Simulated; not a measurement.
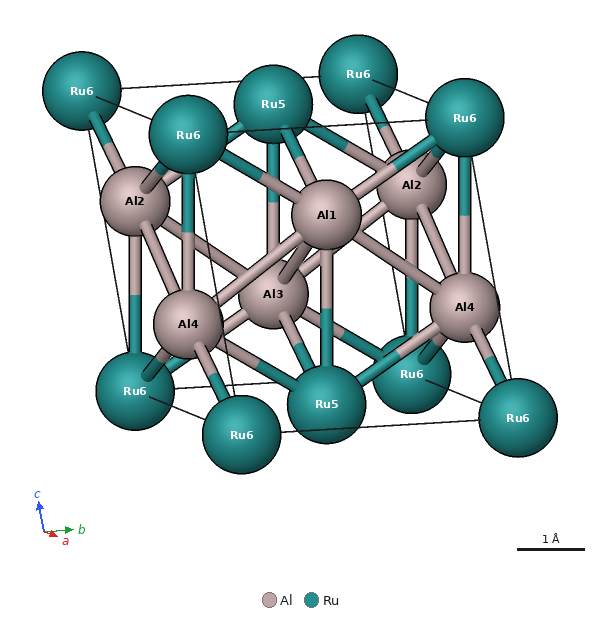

The starting structure (ball-and-stick view of the cell of the calculation, seen slightly off an axis; atoms are numbered from 1 in the order of the input). Near neighbours in the crystal (not all of them lie inside the picture): Al has 5 Al at 2.70 to 2.71 Å and 5 Ru at 2.60 to 2.89 Å; Ru has 10 Al at 2.60 to 2.89 Å.

## Run report: Al2Ru, geometry relaxation

The run: geometry relaxation of Al2Ru (I4/mmm, 6 atoms in the cell). Method and program: DFT PBE, scalar-relativistic, plane waves, PAW, no spin polarisation.

The structure derives from a Materials Project entry. It belongs to a series of runs on one base structure; here: 0 of 4 Al sites taken by B, cell and atoms relaxed. Figures and captions count atoms from 1; the log counts them from 0 in places.

The program's output:
```
Engine: dft, aarch64-unknown-linux-gnu
Pseudopotentials: kind: paw
Pseudopotential: Al, paw, valence charge 3, recommended cutoff 420 eV (normal), Al.paw
Pseudopotential: Ru, paw, valence charge 16, recommended cutoff 420 eV (normal), Ru.paw
Functional definition: PBE
  parameter kappa = 0.804
  parameter beta = 0.06672455060314922
  exchange = pbe_x(kappa = kappa, mu = beta*pi^2/3)
  correlation = pbe_c(beta = beta)
Crystal: 6 atoms, lattice volume = 84.073 Å³
Basis set: ecut = 420 eV, 1623 PW (Γ), exchange–correlation on 60×60×64 points (8 copies of the dense FFT grid, shifted against one another)
Bands: 28, of which v1, the nominal top of the filled ones, is band 22 counted from 1 (21 counted from 0)
Symmetry: 16 space group operations
Space group: I4/mmm (ITA 139), of the structure as read, at distance tolerance 4.4e-5 Å
k-points: 155 of 800
Non-local potential: Al, projectors of the file, l = 0: 2, l = 1: 2, l = 2: 1
Non-local potential: Ru, projectors of the file, l = 0: 3, l = 1: 2, l = 2: 2, l = 3: 1
PAW form: soft (Blöchl's): semilocal exchange-correlation on the pseudo side does not see the compensation charge
PAW one-centre angular grid: Al, 110 points (default); XC on 64 Gauss nodes
PAW one-centre angular grid: Ru, 590 points (default); XC on 64 Gauss nodes
Initial density: superposition of atomic densities (neutral atoms: chi_scale 0, normalization atom), corrected by the library's trained network
Initial wavefunctions: pseudopotential atomic-orbital guess
Functional: x = pbe(κ = 0.804, μ = 0.2195149727645171), c = pbe(β = 0.06672455060314922)
SCF iter   1: F=—  HF=-13911.367473 eV  |F-HF|=—  |Δ(HF+E_count)|=         —  Δρ=5.53e-3  dr2=3.53e-2  ethr=1.77e-3  ⟨swp⟩=6.8  Hψ=20178  notcnv=0
preconditioner: auto → Kerker (q_TF=auto, 2.449 Å⁻¹)  [metal: Δε(μ)=0.043 eV  Ē_g=6.424 eV  σ=0.100 eV  W_gap=0.24  n_scr=20 (ndim 8)  ℏωp=21.4 eV  f_vac=0.000  D(μ)=0.38/eV (n_scr^D=0)]
SCF iter   2: F=—  HF=-13911.363066 eV  |F-HF|=—  |Δ(HF+E_count)|=   4.41e-3  Δρ=2.79e-3  dr2=1.04e-2  ethr=8.02e-5  ⟨swp⟩=1.0  Hψ=5580  notcnv=0  defer=2
SCF iter   3: F=—  HF=-13911.360903 eV  |F-HF|=—  |Δ(HF+E_count)|=   2.16e-3  Δρ=4.98e-4  dr2=3.66e-4  ethr=2.36e-5  ⟨swp⟩=2.5  Hψ=6074  notcnv=0  defer=2
SCF iter   4: F=—  HF=-13911.360787 eV  |F-HF|=—  |Δ(HF+E_count)|=   1.17e-4  Δρ=8.09e-5  dr2=5.24e-6  ethr=8.32e-7  ⟨swp⟩=2.0  Hψ=6804  notcnv=0  defer=2
SCF iter   5: F=—  HF=-13911.360748 eV  |F-HF|=—  |Δ(HF+E_count)|=   3.87e-5  Δρ=1.69e-5  dr2=2.31e-7  ethr=1.19e-8  ⟨swp⟩=2.0  Hψ=7182  notcnv=0  defer=2
SCF iter   6: F=-13911.360748 eV  HF=-13911.360748 eV  |F-HF|=1.52e-8  |Δ(HF+E_count)|=   3.04e-8  Δρ=5.48e-6  dr2=2.49e-8  ethr=2.27e-10  ⟨swp⟩=7.8  Hψ=18656  notcnv=0
SCF 1 converged in 6 iterations: F = -13911.360748 eV  dr2 = 2.49e-8
  greatest PAW one-centre occupation: 0.998 electrons in one spin orbital (limit 2), on the Ru atom at site 5 (counted from 0), in its partial waves of l = 0
relax step   1: F+E_penalty+E_count = -13911.36074806 eV  Δ(F+E_penalty+E_count) = +0.000e0 eV  max|allowed force component| = 1.392e-3 eV/Å  Δτ_max = 0.0000 Å  P = +0.024 GPa  Ω = 84.073 Å³  (6 SCF iters, dr2 threshold 1.00e-7 eV, accepted)
Initial density: handed on by an earlier stage of this run
Initial wavefunctions: pseudopotential atomic-orbital guess (no wavefunctions were taken with the density)
iter 1 solved again at ethr=7.69e-8 eV; its pass at ethr=3.10e-3 eV (dr2=3.38e-5 eV) is discarded
SCF iter   1: F=—  HF=-13911.360786 eV  |F-HF|=—  |Δ(HF+E_count)|=         —  Δρ=6.10e-6  dr2=2.19e-8  ethr=7.69e-8  ⟨swp⟩=3.0  Hψ=30663  notcnv=0
preconditioner: auto → Resta (q_TF=auto, 2.449 Å⁻¹)  ε∞=12.1  [insulator: Δε(μ)=0.153 eV  Ē_g=6.429 eV  σ=0.100 eV  W_gap=0.50  n_scr=20 (ndim 8)  ℏωp=21.4 eV  f_vac=0.000  D(μ)=0.48/eV (n_scr^D=0)  ε∞_Penn≈12.1]
SCF iter   2: F=—  HF=-13911.360748 eV  |F-HF|=—  |Δ(HF+E_count)|=   3.84e-5  Δρ=3.83e-6  dr2=1.21e-8  ethr=4.97e-11  ⟨swp⟩=2.9  Hψ=8893  notcnv=0
SCF iter   3: F=—  HF=-13911.360748 eV  |F-HF|=—  |Δ(HF+E_count)|=  7.97e-10  Δρ=1.93e-6  dr2=2.58e-9  ethr=2.75e-11  ⟨swp⟩=1.0  Hψ=4339  notcnv=0
iter 4 did not close the SCF: its close was put off for the readings that it lacked (scf_convergence_deferred on its scf_iter line)
SCF iter   4: F=-13911.360748 eV  HF=-13911.360748 eV  |F-HF|=9.09e-11  |Δ(HF+E_count)|=  1.35e-10  Δρ=5.69e-7  dr2=2.55e-10  ethr=5.87e-12  ⟨swp⟩=1.0  Hψ=4339  notcnv=0
iter 5 did not close the SCF: its close was put off for the readings that it lacked (scf_convergence_deferred on its scf_iter line)
SCF iter   5: F=-13911.360748 eV  HF=-13911.360748 eV  |F-HF|=0.00e0  |Δ(HF+E_count)|=  1.46e-11  Δρ=1.19e-7  dr2=9.30e-12  ethr=1.00e-12  ⟨swp⟩=1.1  Hψ=4413  notcnv=0
SCF iter   6: F=-13911.360748 eV  HF=-13911.360748 eV  |F-HF|=0.00e0  |Δ(HF+E_count)|=  7.28e-12  Δρ=7.37e-8  dr2=3.99e-12  ethr=1.00e-12  ⟨swp⟩=2.4  Hψ=11668  notcnv=0
SCF 2 converged in 6 iterations: F = -13911.360748 eV  dr2 = 3.99e-12
relax step   2: F+E_penalty+E_count = -13911.36074807 eV  Δ(F+E_penalty+E_count) = -1.192e-8 eV  max|allowed force component| = 1.410e-3 eV/Å  Δτ_max = 0.0000 Å  P = +0.024 GPa  Ω = 84.073 Å³  stress off target by 5.70e-2 GPa  SCF on the basis re-selected at this cell (its energy is not comparable with the rows above)  (6 SCF iters)
```

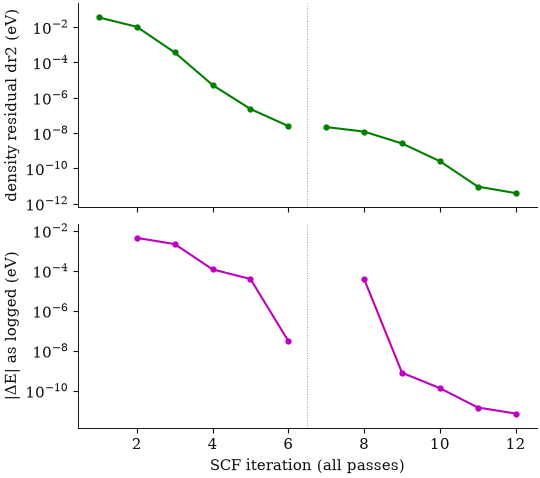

Convergence of the self-consistent field: density residual dr2 and size of the energy change against the SCF iteration. The dotted lines part the SCF passes of the relaxation: geometry steps, rejected trials and re-solves on a re-selected basis. The passes take 6 and 6 iterations.

```
basis re-selected at this cell: Δ(F+E_penalty+E_count) = -1.192e-8 eV, ΔP = +0.000 GPa vs the last step (what re-selecting the basis moved, of the pressure what is left beyond the Pulay correction that the steps carried, after the strain that the cell walked since its last selection, with what the two solves' SCF thresholds leave and, on support functions, any second-order correction that the steps lacked; it is no measure of the basis error at this ecutwfc). This SCF's stress stands 5.70e-2 GPa from its target on what of the cell is left free (relax.cell.stress_tol is 1.50e-1 GPa) and its largest allowed force component is 1.41e-3 eV/Å (relax.f_tol is 1.50e-2 eV/Å): within both
SCF converged after 6 iterations
Free energy (F): -13911.360748 eV
Harris-Foulkes:  -13911.360748 eV  (|F-HF|=0.00e0)
Internal energy: -13911.358344 eV  (E = F + TS)
E sigma→0 (E₀):  -13911.359546 eV
Entropy (-TS):   -0.002404 eV (-0.401 meV/atom)
Fermi energy:    13.752542 eV
--- Per-component energies (eV) ---
  E_band       = -302.023553
  E_kinetic    = 1130.396807
  E_local      = -4319.671301  (includes V_loc(G=0)·N_el)
  E_nonlocal   = 727.645320
  E_hartree    = 1609.858033
  E_xc         = -544.680599
  E_vxc        = -600.369205  (∫ρ·V_xc dr)
  E_paw        = -8792.421392  (= ΣΔE_a)
  E_vpaw       = -459.740794  (= ΣTr[D̂ρ^β])
  E_aug_tail   = -0.000356  (compensation charges beyond the density's cutoff)
  E_ewald      = -3722.484856
  E_smearing   = -0.002404  (= −TS)
  E_closure    = 0.000000  (closes the sum)
  Σ components = -13911.360748   (vs F -13911.360748, Δ=0.00e0)
--- Forces (eV/Å), atoms counted from 1 ---
  atom   1  Al    -0.00000000     0.00000000     0.00141005
  atom   2  Al    -0.00000000     0.00000000     0.00141005
  atom   3  Al     0.00000000     0.00000000    -0.00141005
  atom   4  Al     0.00000000     0.00000000    -0.00141005
  atom   5  Ru     0.00000000     0.00000000     0.00000000
  atom   6  Ru     0.00000000     0.00000000     0.00000000
  max |Σ_I F_I| component: 3.47e-18 eV/Å
--- Stress (GPa, compression-positive) ---
        0.043729       0.013288       0.000000
        0.013288       0.043729      -0.000000
        0.000000      -0.000000      -0.014688
  P = ⅓ Tr σ = 0.0243 GPa (0.243 kbar)
--- Band table (eV; the first three rows and the last of 155) ---
  k-point 0: bands = ["-58.8368", "-58.8216", "-28.9634", "-28.9632", "-28.8584", "-28.8584", "-28.7745", "-28.7521", "2.9791", "7.3379", "8.4657", "8.7938", "10.0648", "10.3122", "10.4305", "10.7210", "11.7786", "11.7786", "11.8279", "12.4219", "12.7702", "13.4182", "13.9902", "15.4906", "15.7241", "16.1119", "18.4054", "18.5282"]
  k-point 1: bands = ["-58.8368", "-58.8216", "-28.9634", "-28.9632", "-28.8584", "-28.8584", "-28.7747", "-28.7521", "3.0684", "7.3477", "8.2370", "8.8601", "9.8210", "10.0488", "10.5906", "11.0110", "11.7446", "11.8144", "11.8144", "12.6854", "12.7726", "13.1003", "13.9902", "15.3251", "16.0636", "16.4441", "18.2420", "18.5193"]
  k-point 2: bands = ["-58.8367", "-58.8216", "-28.9634", "-28.9633", "-28.8584", "-28.8584", "-28.7752", "-28.7521", "3.3330", "7.3641", "7.6369", "9.0575", "9.3809", "10.0077", "10.4199", "11.5656", "11.7120", "11.9129", "11.9130", "12.4400", "12.7789", "13.1424", "13.9902", "14.9786", "16.7815", "17.3010", "17.5718", "18.0482"]
  k-point 154: bands = ["-58.8291", "-58.8291", "-28.9772", "-28.9772", "-28.8481", "-28.8481", "-28.7633", "-28.7633", "6.6570", "6.6570", "7.3813", "7.3813", "9.0452", "9.0452", "10.7588", "10.7588", "11.2396", "11.2396", "11.4319", "11.4319", "12.3325", "12.3325", "14.2398", "14.2398", "16.6777", "16.6777", "18.5712", "18.5712"]
--- Relaxed structure (1 steps of the walk, 1 accepted, 1 SCFs on fresh bases) ---
  F+E_penalty+E_count = -13911.36074807 eV   max|allowed force component| = 1.410e-3 eV/Å   (the final SCF, on the basis selected at the relaxed cell)
  cell:  # Å, volume = 84.0727 Å³
    - [-3.1497134196, -3.1497134196, 0.0]
    - [-3.1497134196, 3.1497134196, 0.0]
    - [1.5748567098, 1.5748567098, -4.2372364937]
  atoms:
    - { symbol: Al, position: [0.8406423935, 0.49999999999999994, 0.6812847870000001] }
    - { symbol: Al, position: [0.34064239350000003, 0.0, 0.6812847870000001] }
    - { symbol: Al, position: [0.15935760650000008, 0.5, 0.31871521300000005] }
    - { symbol: Al, position: [0.6593576065, 0.0, 0.31871521300000005] }
    - { symbol: Ru, position: [0.5, 0.5, 0.0] }
    - { symbol: Ru, position: [-0.0, 0.0, 0.0] }
```

Trajectory as extended XYZ (Å, eV, eV/Å), 2 frames, from step=1 to step=2:
```
6
Lattice="-3.1497 -3.1497 0.0000 -3.1497 3.1497 0.0000 1.5749 1.5749 -4.2372" Properties=species:S:1:pos:R:3:forces:R:3 step=1 energy=-13911.36075 pressure_GPa=0.02
Al   -3.1497    0.0000   -2.8868    0.0000   0.0000   0.0014
Al    0.0000    0.0000   -2.8868    0.0000   0.0000   0.0014
Al   -1.5749    1.5749   -1.3505    0.0000   0.0000  -0.0014
Al   -1.5749   -1.5749   -1.3505    0.0000   0.0000  -0.0014
Ru   -3.1497    0.0000    0.0000    0.0000   0.0000   0.0000
Ru    0.0000    0.0000    0.0000    0.0000   0.0000   0.0000
6
Lattice="-3.1497 -3.1497 0.0000 -3.1497 3.1497 0.0000 1.5749 1.5749 -4.2372" Properties=species:S:1:pos:R:3:forces:R:3 step=2 energy=-13911.36075 pressure_GPa=0.02
Al   -3.1497    0.0000   -2.8868    0.0000   0.0000   0.0014
Al    0.0000    0.0000   -2.8868    0.0000   0.0000   0.0014
Al   -1.5749    1.5749   -1.3505    0.0000   0.0000  -0.0014
Al   -1.5749   -1.5749   -1.3505    0.0000   0.0000  -0.0014
Ru   -3.1497    0.0000    0.0000    0.0000   0.0000   0.0000
Ru    0.0000    0.0000    0.0000    0.0000   0.0000   0.0000
```

This output came from the following input.

Input:
```yaml
crystal:
  lattice:
    - [-3.1497134196, -3.1497134196, 0.0]
    - [-3.1497134196, 3.1497134196, 0.0]
    - [1.5748567098, 1.5748567098, -4.2372364937]
  atoms:
    - { symbol: Al, position: [0.8406423935, 0.5, 0.681284787] }
    - { symbol: Al, position: [0.3406423935, 0.0, 0.681284787] }
    - { symbol: Al, position: [0.1593576065, 0.5, 0.318715213] }
    - { symbol: Al, position: [0.6593576065, 0.0, 0.318715213] }
    - { symbol: Ru, position: [0.5, 0.5, 0.0] }
    - { symbol: Ru, position: [0.0, 0.0, 0.0] }
basis:
  ecutwfc: 420
kpoints:
  mp_grid: { grid: [10, 8, 10] }
hamiltonian:
  xc: pbe
scf:
  occupations: { method: gaussian, width: 0.1 }
output:
  forces: true
  stress: true
  eigenvalues: true
relax:
  adjacent_minimum: "off"
  f_tol: 0.015
  max_steps: 60
  cell: { stress_tol: 0.15 }
```

Launch command:
```bash
dft run input.yaml --threads 1 --pin off --max-ram 2560MiB --backend cpu --events-out ev --progress --plain --runs-dir out
```

Key numbers:

```csv
quantity,value
outcome,converged
space group (tolerance 0.01 Å),I4/mmm (139)
electrons treated,44
free energy,−13911.3607 eV
Fermi energy,13.753 eV
gap on the k-point mesh,none (metallic)
pressure,0.02 GPa
final volume,84.07 Å³
largest force (length of the vector) at the end,0.001 eV/Å
final cell,"a = 4.454 Å, b = 4.454 Å, c = 4.787 Å, α = 90.00°, β = 117.73°, γ = 90.00°"
hardware,"1 thread of Arm Neoverse V1, 24 GiB of memory available, shared host"
wall time,43 s
peak memory,0.59 GiB
```
